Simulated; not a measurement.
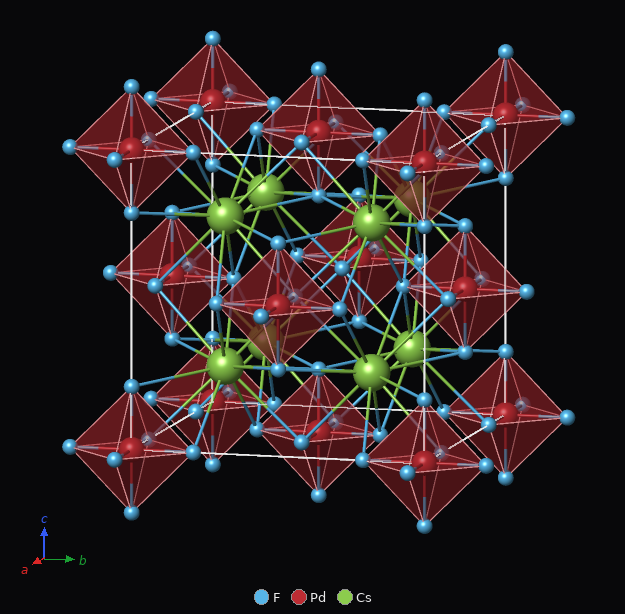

A polyhedral rendering, viewed slightly off an axis. Lines trace the edges of the conventional unit cell. A few atoms beyond the faces are included.

Lattice: a = 8.98 Å, b = 8.98 Å, c = 8.98 Å, α = 90.00°, β = 90.00°, γ = 90.00°.

The composition is Cs2PdF6.

Which Bravais lattice does it have?

Face-centred cubic.

What is F bonded to?

Four Cs and one Pd in a distorted square pyramidal arrangement (about 3.2 Å to Cs, 1.9 Å to Pd).

How do the bonded atoms link up through the crystal?

With all bonds counted the structure is a three-dimensional framework. Leaving out the bonds to Cs, what remains is separate PdF6 groups.

What polyhedra appear, and what do they share?

The polyhedra are PdF6 octahedra; they share no atoms with one another.

The geometry is that of a structure as deposited in the Crystallography Open Database, scaled to 99.5 % of the listed volume, without relaxation. It went into a calculation with the program.

At this level of theory the cell isn't at rest (force components up to 0.7 eV/Å), so its distances can differ from those at equilibrium, the more so the softer the solid.

Time and hardware: the run behind this (9 atoms in its input) needed 76 s of wall time on one thread (processor not recorded). Launch command: `dft run input.yaml --threads 1 --pin off --max-ram 2560MiB --backend cpu --events-out ev --progress --plain --runs-dir out`. The program was a development build.
